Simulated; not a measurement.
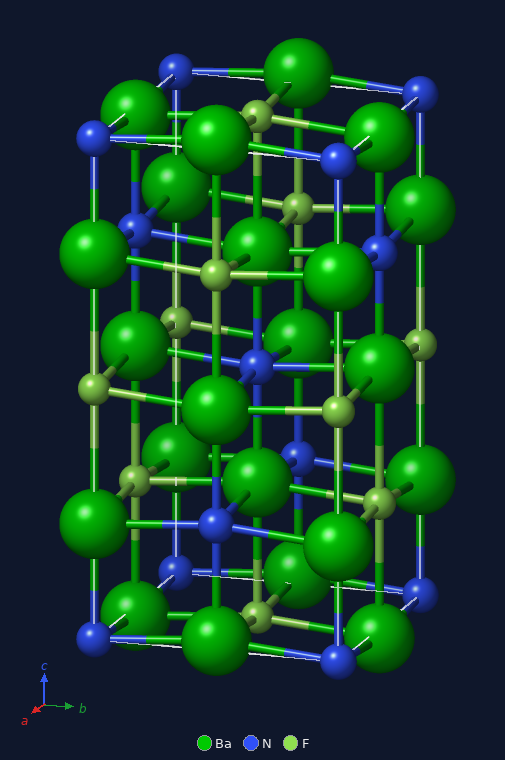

Shown here is a ball-and-stick view of the crystal, taken slightly off an axis. Lines trace the edges of the conventional unit cell.

Ba₂NF, space group I4_1/amd (No. 141), a = 5.679 Å, b = 5.679 Å, c = 11.487 Å, α = 90.00°, β = 90.00°, γ = 90.00°. The initial geometry was a structure listed in the Materials Project. Earlier steps of the study, as a rule a relaxation of our own, may have changed the cell and positions, so they can lie some per cent off the listed ones. A calculation with the program used it as input.

This one geometry was computed with an electronic-structure code (DFT, plane waves, PAW) at five levels of theory: r2SCAN, PBE, HSE06, PBE with spin-orbit coupling and PBE0. It was relaxed beforehand with r2SCAN.

> How does the band gap change with the level of theory?

PBE with spin-orbit coupling: a gap of 0.36 eV, indirect; PBE: a gap of 0.37 eV, indirect; r2SCAN: a gap of 0.54 eV, indirect; HSE06: a gap of 1.16 eV, indirect; PBE0: a gap of 1.84 eV, indirect.

> Collect the results in a table.

| level | cutoff (eV) | k-mesh of the run's cell | gap (eV) | pressure (GPa) |
| --- | --- | --- | --- | --- |
| r2SCAN | 500 | 6×6×6 | 0.54 | 0.0 |
| PBE | 420 | 6×6×6 | 0.37 | 1.0 |
| HSE06 | 420 | 4×4×4 | 1.16 | 0.0 |
| PBE with spin-orbit coupling | 420 | 6×6×6 | 0.36 | 1.0 |
| PBE0 | 420 | 4×4×4 | 1.84 | -0.1 |

Gaps are taken on the k-mesh, the band path or extra points of each run.

Timing: 5 timed runs behind this (inputs of 8 atoms) took 17 s to 9.1 min of wall time each (median 81 s), on 4 threads of Intel Xeon at 2.5 GHz (Skylake/Cascade Lake). For example: PBE band structure, 17 s; r2SCAN single point, 24 s; HSE06 single point, 8.8 min; PBE0 single point, 9.1 min. The times give a sense of scale, and aren't a controlled comparison. The hosts were shared, and the program was a development build.
